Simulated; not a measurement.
**Ti₄H₂O₉: single-point calculation (part 2 of 2)**

Ti₄H₂O₉ (slab, 30 atoms in the cell); DFT PBE+D3(BJ), scalar-relativistic, plane waves, PAW, no spin polarisation; cutoff 420 eV, 3×3×1 k-mesh, Gaussian smearing of 0.05 eV. The structure derives from an entry of the Crystallography Open Database. It belongs to a series of runs on one base structure; here: the slab at its places in the relaxed adsorbed structure.

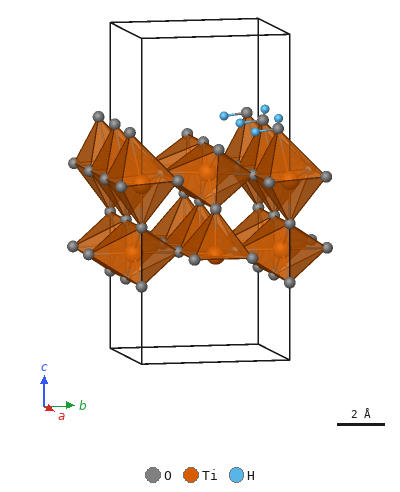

*The structure as given in the input (polyhedral view of the cell of the calculation, with the vacuum cut short, seen slightly off an axis; polyhedra are completed across the faces of the cell). An atom can appear more than once, as a periodic image.*

### Output, continued
```
  k-point 1: bands = ["-59.5532", "-59.5123", "-59.0910", "-59.0484", "-58.7571", "-58.7123", "-58.4209", "-58.3797", "-36.0747", "-35.7947", "-35.7927", "-35.7610", "-35.6844", "-35.6512", "-35.6221", "-35.3820", "-35.3605", "-35.3331", "-35.3146", "-35.2535", "-35.1860", "-35.0390", "-35.0062", "-34.9862", "-34.9124", "-34.9069", "-34.8340", "-34.7681", "-34.7315", "-34.6784", "-34.5748", "-34.4537", "-22.4586", "-22.0803", "-20.0777", "-19.7889", "-19.6102", "-19.5350", "-19.3090", "-19.2565", "-19.2454", "-19.0146", "-18.9738", "-18.7658", "-18.7375", "-18.6879", "-18.3073", "-18.2901", "-17.2948", "-17.1813", "-10.2754", "-9.9096", "-7.5435", "-7.5265", "-7.3094", "-7.2705", "-7.0262", "-6.9790", "-6.8473", "-6.7132", "-6.5982", "-6.4811", "-6.3467", "-6.3136", "-6.2477", "-6.1867", "-6.0654", "-6.0264", "-5.8019", "-5.6554", "-5.6078", "-5.5856", "-5.4275", "-5.4003", "-5.2724", "-5.2392", "-5.1864", "-5.1411", "-5.0606", "-4.9234", "-4.7516", "-4.7264", "-4.4913", "-4.3064", "-4.2249", "-4.1833", "-4.0902", "-4.0779", "-3.9889", "-3.9174", "-3.8648", "-3.6448", "-3.5412", "-3.5094", "-3.4156", "-3.3559", "-3.1785", "-3.0869", "-2.9393", "-2.8205", "-2.8163", "-2.6648", "-2.4758", "-2.3410", "-0.3645", "-0.2465", "-0.1474", "0.0232", "0.1424", "0.2278", "0.3458", "0.4907", "0.5612", "0.6066", "0.7611", "0.9302", "0.9548", "1.0308", "1.1120", "1.1608", "1.2259", "1.2708", "1.2971", "1.4863", "1.5282", "1.6530", "1.6802", "1.7012", "1.9897", "2.1583", "2.7245", "2.7989", "2.8178", "2.8680"]
  k-point 2: bands = ["-59.5431", "-59.5225", "-59.0812", "-59.0584", "-58.7475", "-58.7219", "-58.4107", "-58.3900", "-35.9632", "-35.7862", "-35.7695", "-35.7691", "-35.7381", "-35.7128", "-35.5360", "-35.3693", "-35.3469", "-35.3411", "-35.3035", "-35.2913", "-35.1964", "-35.0215", "-34.9972", "-34.9871", "-34.9464", "-34.9358", "-34.7983", "-34.7551", "-34.7412", "-34.6529", "-34.6011", "-34.5711", "-22.3791", "-22.1694", "-20.0350", "-19.7019", "-19.5274", "-19.3199", "-19.2781", "-19.2664", "-19.1326", "-19.0199", "-18.9932", "-18.9221", "-18.7437", "-18.6645", "-18.4807", "-18.3992", "-17.3156", "-17.2585", "-10.1594", "-9.9435", "-7.6371", "-7.4163", "-7.4002", "-6.9961", "-6.9065", "-6.7912", "-6.7826", "-6.7372", "-6.6237", "-6.5999", "-6.4694", "-6.4626", "-6.3776", "-6.2930", "-6.1920", "-6.1906", "-5.9001", "-5.8807", "-5.8215", "-5.6713", "-5.5040", "-5.4110", "-5.2563", "-5.0300", "-4.9410", "-4.8108", "-4.7912", "-4.7616", "-4.5963", "-4.5295", "-4.4463", "-4.3437", "-4.2985", "-4.2299", "-4.1315", "-3.9798", "-3.9534", "-3.8607", "-3.8146", "-3.7988", "-3.7195", "-3.6515", "-3.5817", "-3.3958", "-3.3773", "-3.2866", "-3.0274", "-2.9689", "-2.5474", "-2.4885", "-2.3836", "-2.2994", "-0.1855", "-0.1279", "-0.0028", "0.1078", "0.1128", "0.2990", "0.3227", "0.3719", "0.5886", "0.6717", "0.7353", "0.8411", "0.9019", "0.9234", "1.0180", "1.0600", "1.2055", "1.3550", "1.3605", "1.4580", "1.4865", "1.6609", "1.6687", "1.7157", "1.8270", "2.0906", "2.8037", "2.9252", "3.4036", "3.4076"]
  k-point 4: bands = ["-59.5431", "-59.5225", "-59.0811", "-59.0584", "-58.7476", "-58.7219", "-58.4107", "-58.3900", "-35.9649", "-35.7862", "-35.7691", "-35.7661", "-35.7388", "-35.7118", "-35.5397", "-35.3660", "-35.3413", "-35.3405", "-35.3056", "-35.2901", "-35.1938", "-35.0259", "-34.9975", "-34.9904", "-34.9461", "-34.9357", "-34.7979", "-34.7587", "-34.7404", "-34.6529", "-34.6011", "-34.5710", "-22.3779", "-22.1688", "-19.8569", "-19.5803", "-19.5656", "-19.4078", "-19.3017", "-19.2282", "-19.1874", "-19.1197", "-19.0965", "-18.9222", "-18.7430", "-18.6617", "-18.4845", "-18.3973", "-17.3128", "-17.2594", "-10.1513", "-9.9321", "-7.3709", "-7.1855", "-7.0829", "-6.8919", "-6.8761", "-6.6938", "-6.6856", "-6.6257", "-6.5983", "-6.5809", "-6.5104", "-6.3958", "-6.2958", "-6.2898", "-6.2034", "-6.0388", "-5.9436", "-5.8967", "-5.8586", "-5.7202", "-5.4974", "-5.3318", "-5.2149", "-5.1733", "-5.1168", "-5.0011", "-4.9014", "-4.8820", "-4.7427", "-4.7374", "-4.6855", "-4.5129", "-4.4684", "-4.4079", "-4.3300", "-4.2407", "-4.1399", "-3.9547", "-3.8515", "-3.7959", "-3.7076", "-3.5689", "-3.4955", "-3.3905", "-3.2825", "-3.2500", "-3.0873", "-2.8793", "-2.5150", "-2.4722", "-2.4523", "-2.3490", "-0.2323", "0.0116", "0.0321", "0.1440", "0.2425", "0.3271", "0.3730", "0.5320", "0.5959", "0.6914", "0.8203", "0.8619", "0.9196", "0.9461", "1.0734", "1.2676", "1.3247", "1.3697", "1.4745", "1.4937", "1.5856", "1.6401", "1.6519", "1.7413", "1.8362", "1.9826", "2.7558", "2.8814", "2.9676", "3.0458"]
```

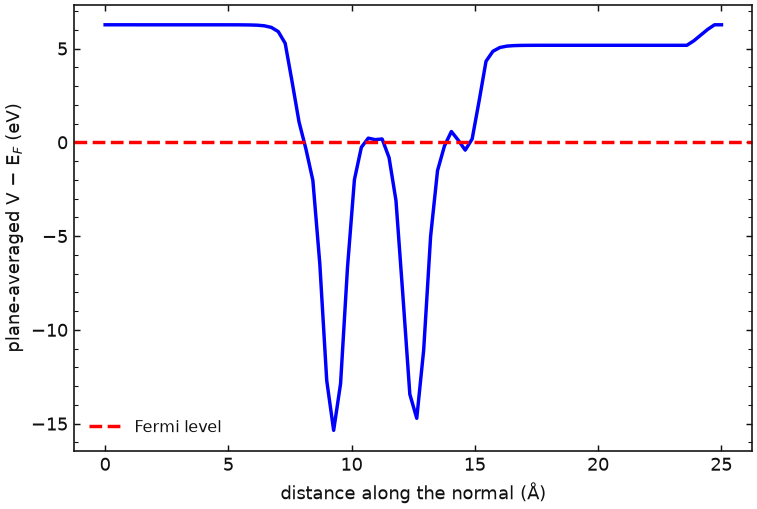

*Plane average of the electrostatic potential energy of an electron across the cell, from the Fermi level.*

The vacuum level lies 5.17 eV above the Fermi level on the upper side and 6.27 eV on the lower.

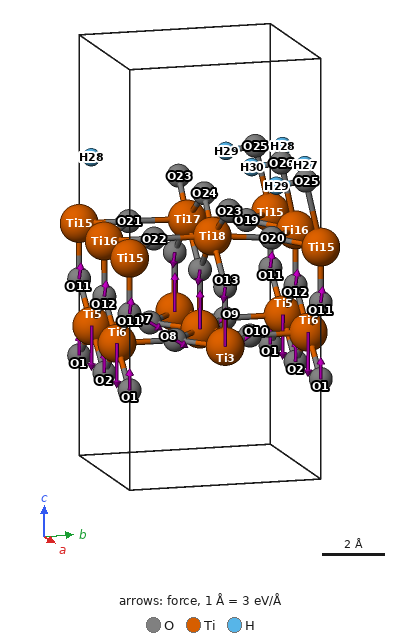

*Forces on the atoms as pink arrows (ball-and-stick view of the cell of the calculation, with the vacuum cut short, seen slightly off an axis; atoms are numbered from 1 in the order of the input); the smallest are left out.*

The largest act on Ti5, Ti6 (4.54 eV/Å); Ti3 (3.97 eV/Å); Ti4 (3.96 eV/Å); O1, O2 (2.25 eV/Å), among others. The geometry is not a stationary point of this energy.

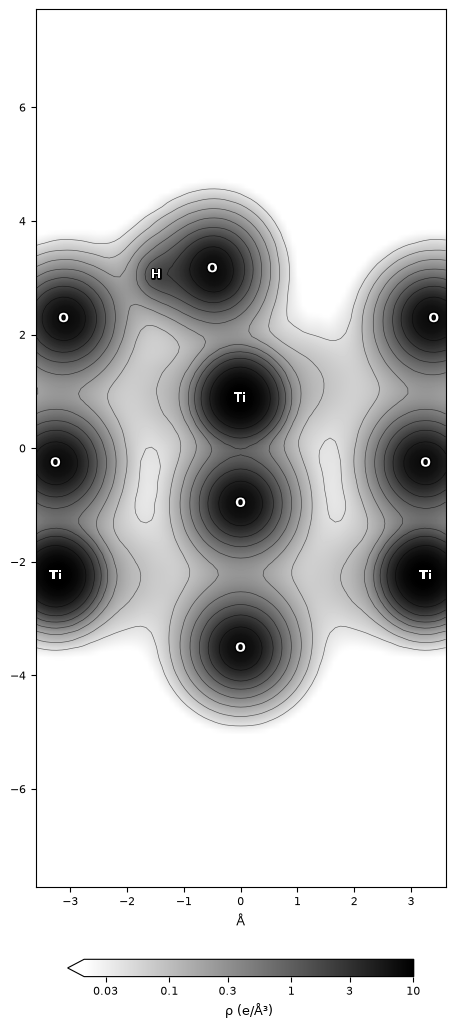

*Valence pseudo-density on the (100) plane of the calculation cell, a cut from vacuum to vacuum.*

The section cuts through O, Ti and H sites. O–H (1.00 Å): the density is about 3.7 e/Å³ at the midpoint. Ti–O (1.86 Å): the density is about 0.91 e/Å³ at the midpoint. Ti–O (1.98 Å): the density is about 0.69 e/Å³ at the midpoint. The density dies away to nearly zero in the vacuum. In a PAW calculation such maps are meaningful between the atoms, not at the nuclei.

The run was set up as follows.

### Input
```yaml
crystal:
  lattice:
    - [5.9085268479, 0.0, 0.0]
    - [0.0, 6.5169368653, 0.0]
    - [0.0, 0.0, 25.2883098196]
  atoms:
    - { symbol: O, position: [0.0, 0.0, 0.3163517079] }
    - { symbol: O, position: [0.5, 0.0, 0.3163517079] }
    - { symbol: Ti, position: [0.0, 0.5, 0.3667642617] }
    - { symbol: Ti, position: [0.5, 0.5, 0.3667642617] }
    - { symbol: Ti, position: [0.25, 0.0, 0.3667642617] }
    - { symbol: Ti, position: [0.75, 0.0, 0.3667642617] }
    - { symbol: O, position: [0.25, 0.304379219, 0.3667642617] }
    - { symbol: O, position: [0.75, 0.304379219, 0.3667642617] }
    - { symbol: O, position: [0.25, 0.695620781, 0.3667642617] }
    - { symbol: O, position: [0.75, 0.695620781, 0.3667642617] }
    - { symbol: O, position: [0.0, 0.0, 0.4171768154] }
    - { symbol: O, position: [0.5, 0.0, 0.4171768154] }
    - { symbol: O, position: [0.0, 0.5, 0.4452044646] }
    - { symbol: O, position: [0.5, 0.5, 0.4452044646] }
    - { symbol: Ti, position: [0.0039511467, -0.0009101855, 0.490821869] }
    - { symbol: Ti, position: [0.5040147223, -0.0018067121, 0.4906042118] }
    - { symbol: Ti, position: [0.2509925587, 0.4984910848, 0.5007132256] }
    - { symbol: Ti, position: [0.750509749, 0.4982549044, 0.5010743467] }
    - { symbol: O, position: [0.249781707, 0.8090684231, 0.494648419] }
    - { symbol: O, position: [0.7491697878, 0.808845954, 0.4942857216] }
    - { symbol: O, position: [0.2508313067, 0.1930270857, 0.5023283004] }
    - { symbol: O, position: [0.7507804402, 0.1928944527, 0.5023888414] }
    - { symbol: O, position: [0.0004212585, 0.5203487286, 0.5460682677] }
    - { symbol: O, position: [0.5002977084, 0.5219918624, 0.545803956] }
    - { symbol: O, position: [0.0007841123, -0.0790227468, 0.5795243731] }
    - { symbol: O, position: [0.5058815548, -0.076116447, 0.5805423693] }
    - { symbol: H, position: [0.8496081207, -0.043607409, 0.5926846093] }
    - { symbol: H, position: [0.3602079701, -0.0317330026, 0.5951279052] }
    - { symbol: H, position: [0.9971892442, 0.7683757106, 0.5749894377] }
    - { symbol: H, position: [0.4935590284, 0.771716076, 0.5763272284] }
basis:
  ecutwfc: 420
kpoints:
  mp_grid: { grid: [3, 3, 1] }
hamiltonian:
  xc: pbe
  dispersion: d3bj
scf:
  occupations: { method: gaussian, width: 0.05 }
output:
  forces: true
  eigenvalues: true
  write_density: true
  volumetric_format: npy
efield:
  axis: 3
  dipole_correction: true
  ramp_width: 0.04
```

Command:
```bash
dft run input.yaml --threads 8 --pin off --max-ram 20480MiB --backend cpu --events-out ev --progress --plain --runs-dir out
```

### Results in brief

| quantity | value |
| --- | --- |
| outcome | converged |
| electrons treated | 208 |
| free energy | −30309.6265 eV |
| vacuum level above the Fermi level, top face | 5.17 eV |
| vacuum level above the Fermi level, bottom face | 6.27 eV |
| Fermi energy | −1.361 eV |
| gap on the k-point mesh | 1.59 eV |
| vacuum level above the Fermi level (upper face) | 5.17 eV |
| largest force (length of the vector) | 4.538 eV/Å |
| hardware | 8 threads of Arm Neoverse V1, 24 GiB of memory available, shared host |
| wall time | 21 s (CPU time 2.3 min) |
| peak memory | 2.9 GiB |
